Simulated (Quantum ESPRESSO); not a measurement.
## Electronic-structure run, with input and output: Cd$_{2}$SeS (part 2 of 2)

Cd$_{2}$SeS (4 atoms in the cell); Kohn-Sham DFT of a periodic cell, LDA, GBRV 1.5 LDA, no spin polarisation (Quantum ESPRESSO 7.5); cutoff 612.26 eV, 7×7×4 k-mesh, fermi-dirac of 0.05 eV. The structure derives from a Materials Project entry.

Geometry of the input (Å; fractional positions):
```
4.2977  0.0000  0.0000
-2.1488  3.7219  0.0000
0.0000  0.0000  7.0079
Cd 0.3333  0.6667  0.0096
Cd 0.0000  0.0000  0.4902
Se 0.3333  0.6667  0.6257
S  0.0000  0.0000  0.1224
```

## Log, continued
```
     negative rho (up, down):  4.049E-02 0.000E+00

     total energy              =    -296.47108713 Ry
     estimated scf accuracy    <       0.00000140 Ry

     iteration #  7     ecut=    45.00 Ry     beta= 0.50
     Davidson diagonalization with overlap
     ethr =  3.89E-09,  avg # of iterations =  5.6

     negative rho (up, down):  4.051E-02 0.000E+00

     total energy              =    -296.47108780 Ry
     estimated scf accuracy    <       0.00000028 Ry

     iteration #  8     ecut=    45.00 Ry     beta= 0.50
     Davidson diagonalization with overlap
     ethr =  7.64E-10,  avg # of iterations =  3.4

     negative rho (up, down):  4.051E-02 0.000E+00

     total energy              =    -296.47108790 Ry
     estimated scf accuracy    <       0.00000004 Ry

     iteration #  9     ecut=    45.00 Ry     beta= 0.50
     Davidson diagonalization with overlap
     ethr =  1.00E-10,  avg # of iterations =  5.3

     negative rho (up, down):  4.051E-02 0.000E+00

     total energy              =    -296.47108792 Ry
     estimated scf accuracy    <          1.5E-09 Ry

     iteration # 10     ecut=    45.00 Ry     beta= 0.50
     Davidson diagonalization with overlap
     ethr =  4.12E-12,  avg # of iterations =  8.7

     negative rho (up, down):  4.051E-02 0.000E+00

     End of self-consistent calculation

          k = 0.0000 0.0000 0.0000 (  3863 PWs)   bands (ev):

    -7.7866  -7.3579  -3.1813  -3.1813  -3.1657  -3.0651  -3.0651  -2.8577
    -2.8577  -2.7540  -2.7540  -2.5133   0.2780   3.6709   3.6709   4.3967
     4.5588   4.5588   4.9442   6.6617  10.4275  10.4275  10.7252  11.5348
    11.5348  11.6869

          k = 0.0000 0.0000 0.1510 (  3850 PWs)   bands (ev):

    -7.7409  -7.4024  -3.1784  -3.1784  -3.1266  -3.0733  -3.0733  -2.8491
    -2.8491  -2.7580  -2.7580  -2.6982   0.7801   3.2591   3.7413   3.7413
     4.4742   4.4742   5.9632   6.7466  10.2216  10.5096  10.5096  11.1064
    11.2722  11.2722

          k = 0.0000 0.0000-0.3020 (  3844 PWs)   bands (ev):

    -7.6769  -7.4652  -3.1749  -3.1749  -3.0820  -3.0820  -3.0112  -2.9378
    -2.8397  -2.8397  -2.7629  -2.7629   1.8387   1.9963   3.8325   3.8325
     4.3686   4.3686   6.5606   6.8534   9.9469  10.4006  10.7279  10.7279
    10.8953  10.8953

          k = 0.0000 0.1625 0.0000 (  3869 PWs)   bands (ev):

    -7.7271  -7.3290  -3.1568  -3.1563  -3.1289  -3.0380  -3.0362  -2.8686
    -2.8561  -2.7746  -2.7505  -2.4760   0.3971   2.8988   3.4017   3.4574
     4.2662   4.4103   6.0326   7.4150   9.8522  10.7004  10.8418  11.2625
    11.4993  11.9399

          k = 0.0000 0.1625 0.1510 (  3868 PWs)   bands (ev):

    -7.6859  -7.3678  -3.1526  -3.1483  -3.1061  -3.0450  -3.0390  -2.8534
    -2.8500  -2.7977  -2.7545  -2.6306   0.8417   2.7476   3.1694   3.5406
     4.0743   4.3067   6.5601   7.4584   9.8387  10.2476  10.6682  10.7899
    11.6008  11.7035

          k = 0.0000 0.1625-0.3020 (  3864 PWs)   bands (ev):

    -7.6298  -7.4214  -3.1483  -3.1462  -3.0661  -3.0563  -2.9843  -2.9263
    -2.8389  -2.8172  -2.7619  -2.7496   1.7594   1.8488   3.3996   3.6551
     3.7245   4.1716   7.1693   7.4919   9.5641   9.6974  10.8559  11.0780
    11.1194  11.2685

          k = 0.0000 0.3250 0.0000 (  3879 PWs)   bands (ev):

    -7.5872  -7.2682  -3.1146  -3.1086  -3.0233  -2.9778  -2.9429  -2.8791
    -2.8399  -2.7955  -2.7402  -2.3983   0.6132   1.7982   2.2407   3.0308
     3.8549   4.0905   7.0325   7.9751   9.5047  10.2484  11.0372  11.5303
    12.1854  12.4037

          k = 0.0000 0.3250 0.1510 (  3867 PWs)   bands (ev):

    -7.5584  -7.2919  -3.0995  -3.0987  -3.0526  -2.9849  -2.9368  -2.8402
    -2.8398  -2.8083  -2.7449  -2.5133   0.8025   1.7021   2.3800   3.1348
     3.7879   3.9569   7.1419   7.9555   9.5218   9.8603  11.0593  11.2580
    11.8910  12.6362

          k = 0.0000 0.3250-0.3020 (  3856 PWs)   bands (ev):

    -7.5226  -7.3227  -3.1001  -3.0848  -3.0433  -3.0017  -2.9285  -2.8774
    -2.8313  -2.7539  -2.7135  -2.6762   1.1845   1.2732   3.0741   3.2364
     3.2888   3.7737   7.6077   7.7485   9.2522   9.5594  11.0391  11.5000
    11.8063  11.9887

          k = 0.0000 0.4875 0.0000 (  3851 PWs)   bands (ev):

    -7.4657  -7.2267  -3.0920  -3.0826  -2.9566  -2.9312  -2.9049  -2.8583
    -2.8122  -2.7264  -2.6251  -2.3854   0.4872   1.1093   1.9257   2.7240
     3.3379   3.8481   7.4830   7.8819   9.2743  10.2266  11.0396  12.0025
    12.3019  13.5620

          k = 0.0000 0.4875 0.1510 (  3861 PWs)   bands (ev):

    -7.4513  -7.2343  -3.0893  -3.0663  -3.0022  -2.9421  -2.8950  -2.8452
    -2.8164  -2.7314  -2.5961  -2.4370   0.4322   0.8950   2.3628   2.8402
     3.4884   3.6978   7.2187   7.8554   9.4236   9.7765  11.3833  11.5895
    12.0393  13.4524

          k = 0.0000 0.4875-0.3020 (  3852 PWs)   bands (ev):

    -7.4355  -7.2434  -3.0859  -3.0422  -3.0377  -2.9636  -2.8803  -2.8453
    -2.8161  -2.7380  -2.5372  -2.5212   0.4913   0.6183   3.0185   3.0693
     3.2908   3.4864   7.4035   7.4499   9.2463   9.5018  11.4721  12.0781
    12.2157  12.3921

          k = 0.1407 0.2437 0.0000 (  3853 PWs)   bands (ev):

    -7.6271  -7.2844  -3.1317  -3.1101  -3.0580  -3.0000  -2.9648  -2.8772
    -2.8506  -2.7972  -2.7432  -2.4173   0.5748   2.1787   2.4514   3.0684
     3.9746   4.0701   6.9089   8.2202   9.5585  10.1434  10.9389  11.1362
    11.9614  12.4013

          k = 0.1407 0.2437 0.1510 (  3859 PWs)   bands (ev):

    -7.5945  -7.3127  -3.1241  -3.1036  -3.0515  -3.0088  -2.9656  -2.8708
    -2.8371  -2.8066  -2.7478  -2.5457   0.8666   2.0118   2.6001   3.1206
     3.8431   3.9448   7.1532   8.2289   9.5787   9.7729  10.7061  11.0051
    11.8271  12.2712

          k = 0.1407 0.2437-0.3020 (  3868 PWs)   bands (ev):

    -7.5526  -7.3502  -3.1139  -3.0961  -3.0408  -3.0221  -2.9459  -2.8989
    -2.8251  -2.7802  -2.7362  -2.7032   1.4277   1.4815   3.1629   3.2460
     3.3578   3.7268   7.7826   7.9964   9.2632   9.5032  10.7353  10.9730
    11.6999  11.9058

          k = 0.1407 0.4062 0.0000 (  3833 PWs)   bands (ev):

    -7.4945  -7.2353  -3.1030  -3.0743  -2.9778  -2.9490  -2.8953  -2.8390
    -2.8304  -2.7702  -2.6928  -2.3538   0.6275   1.3745   1.9992   2.4868
     3.5000   3.6228   7.7361   8.5477   9.3462  10.0719  10.7598  11.8233
    12.0564  12.7967

          k = 0.1407 0.4062 0.1510 (  3850 PWs)   bands (ev):

    -7.4762  -7.2471  -3.0883  -3.0673  -3.0114  -2.9585  -2.8895  -2.8544
    -2.8210  -2.7644  -2.6660  -2.4304   0.6329   1.1827   2.3563   2.6306
     3.4285   3.6274   7.6163   8.4251   9.4250   9.9710  10.7633  11.1794
    12.0790  12.8031

          k = 0.1407 0.4062-0.3020 (  3866 PWs)   bands (ev):

    -7.4555  -7.2615  -3.0773  -3.0559  -3.0239  -2.9791  -2.8957  -2.8716
    -2.8101  -2.7611  -2.5780  -2.5624   0.7644   0.8844   2.7464   3.0231
     3.2669   3.3924   7.8675   7.9630   9.3904   9.7428  10.8578  11.2154
    12.0598  12.2416

          k = 0.1407 0.5687 0.0000 (  3856 PWs)   bands (ev):

    -7.4308  -7.2177  -3.0964  -3.0612  -2.9431  -2.9305  -2.8917  -2.8446
    -2.8184  -2.7400  -2.5085  -2.3957   0.5239   0.9932   1.9575   2.4290
     3.1377   3.4297   8.0035   8.4986   9.1181  10.3012  10.8739  11.9324
    12.5959  13.4257

          k = 0.1407 0.5687 0.1510 (  3864 PWs)   bands (ev):

    -7.4216  -7.2197  -3.0770  -3.0638  -2.9842  -2.9410  -2.8847  -2.8355
    -2.8208  -2.7468  -2.4942  -2.4142   0.4337   0.7834   2.2230   2.7140
     3.2025   3.4184   7.6724   8.4022   9.5417   9.7539  10.6537  11.7988
    12.4399  13.2483

          k = 0.1407 0.5687-0.3020 (  3852 PWs)   bands (ev):

    -7.4120  -7.2221  -3.0679  -3.0410  -3.0238  -2.9632  -2.8697  -2.8467
    -2.8179  -2.7516  -2.4637  -2.4496   0.4241   0.5549   2.5437   2.8519
     3.2696   3.4578   7.7550   7.7978   9.4475   9.7855  10.9463  11.2713
    12.4361  12.8404

          k = 0.2814 0.4875 0.0000 (  3853 PWs)   bands (ev):

    -7.4155  -7.2144  -3.1086  -3.0213  -2.9617  -2.9313  -2.8747  -2.8372
    -2.8165  -2.7659  -2.4966  -2.3491   0.6904   0.9882   1.7374   2.3978
     3.0100   3.0791   8.5393   8.8726   9.1765  10.6418  11.2202  11.7092
    11.8517  12.9214

          k = 0.2814 0.4875 0.1510 (  3848 PWs)   bands (ev):

    -7.4088  -7.2137  -3.0833  -3.0351  -2.9858  -2.9434  -2.8677  -2.8490
    -2.8115  -2.7743  -2.4742  -2.3699   0.5732   0.8121   1.8802   2.7689
     2.8509   3.3276   8.2720   8.7208   9.3920  10.2603  10.7005  11.2203
    12.5278  12.9663

          k = 0.2814 0.4875-0.3020 (  3840 PWs)   bands (ev):

    -7.4020  -7.2132  -3.0501  -3.0414  -3.0081  -2.9695  -2.8680  -2.8589
    -2.8082  -2.7785  -2.4269  -2.4161   0.5085   0.6402   2.1618   2.4731
     3.2784   3.5075   8.1208   8.1875   9.8240  10.0989  10.5290  10.8936
    12.4500  12.6915

          k = 0.0000-0.1625 0.1510 (  3868 PWs)   bands (ev):

    -7.6859  -7.3678  -3.1557  -3.1508  -3.0931  -3.0485  -3.0421  -2.8664
    -2.8460  -2.7848  -2.7569  -2.6329   0.8423   2.7201   3.2197   3.5413
     4.0469   4.3056   6.5476   7.4914   9.7443  10.2431  10.8082  10.8385
    11.5598  11.6351

          k = 0.0000-0.3250 0.1510 (  3867 PWs)   bands (ev):

    -7.5584  -7.2919  -3.1174  -3.0966  -3.0110  -2.9917  -2.9423  -2.8901
    -2.8321  -2.7741  -2.7488  -2.5151   0.8049   1.6807   2.4181   3.1353
     3.7632   3.9560   7.0828   8.0971   9.4515   9.7401  11.3049  11.3857
    11.7490  12.5485

          k = 0.0000-0.4875 0.1510 (  3861 PWs)   bands (ev):

    -7.4513  -7.2344  -3.0961  -3.0650  -2.9848  -2.9458  -2.9081  -2.8397
    -2.8118  -2.7336  -2.6059  -2.4300   0.4281   0.8984   2.3716   2.8404
     3.4771   3.6976   7.1871   7.9082   9.4877   9.6686  11.3956  11.5847
    12.1585  13.4262

          k =-0.1407-0.4062 0.1510 (  3850 PWs)   bands (ev):

    -7.4762  -7.2471  -3.0906  -3.0744  -2.9855  -2.9650  -2.9012  -2.8591
    -2.8126  -2.7658  -2.6683  -2.4286   0.6313   1.1820   2.3637   2.6424
     3.3765   3.6614   7.5592   8.5551   9.4648   9.7701  10.7671  11.3376
    12.0572  12.8331

     the Fermi energy is     4.7816 ev

!    total energy              =    -296.47108793 Ry
     estimated scf accuracy    <          1.2E-10 Ry
     smearing contrib. (-TS)   =      -0.00001487 Ry
     internal energy E=F+TS    =    -296.47107306 Ry

     The total energy is F=E-TS. E is the sum of the following terms:
     one-electron contribution =     -85.71518495 Ry
     hartree contribution      =      68.33741313 Ry
     xc contribution           =    -115.54157400 Ry
     ewald contribution        =    -163.55172724 Ry

     convergence has been achieved in  10 iterations

     negative rho (up, down):  4.051E-02 0.000E+00

     Forces acting on atoms (cartesian axes, Ry/au):

     atom    1 type  1   force =     0.00000000    0.00000000    0.00059378
     atom    2 type  1   force =     0.00000000   -0.00000000   -0.00071975
     atom    3 type  2   force =     0.00000000    0.00000000   -0.00064613
     atom    4 type  3   force =     0.00000000    0.00000000    0.00077211

     Total force =     0.001373     Total SCF correction =     0.000026

     Computing stress (Cartesian axis) and pressure

     negative rho (up, down):  4.051E-02 0.000E+00
          total   stress  (Ry/bohr**3)                   (kbar)     P=      -46.10
  -0.00031393  -0.00000000   0.00000000          -46.18       -0.00        0.00
  -0.00000000  -0.00031393   0.00000000           -0.00      -46.18        0.00
   0.00000000  -0.00000000  -0.00031223            0.00       -0.00      -45.93

=------------------------------------------------------------------------------=
   JOB DONE.
=------------------------------------------------------------------------------=
```

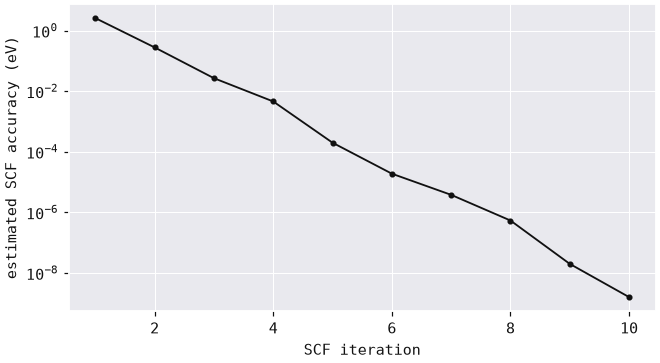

Figure 1. Convergence of the self-consistent field: estimated SCF accuracy against the iteration. The field takes 10 iterations in all.

The LDA band structure behind this (4 atoms in its input) took 3 min (wall time) on 2 MPI ranks of Arm Neoverse V1. The host was shared, so the time is rough.
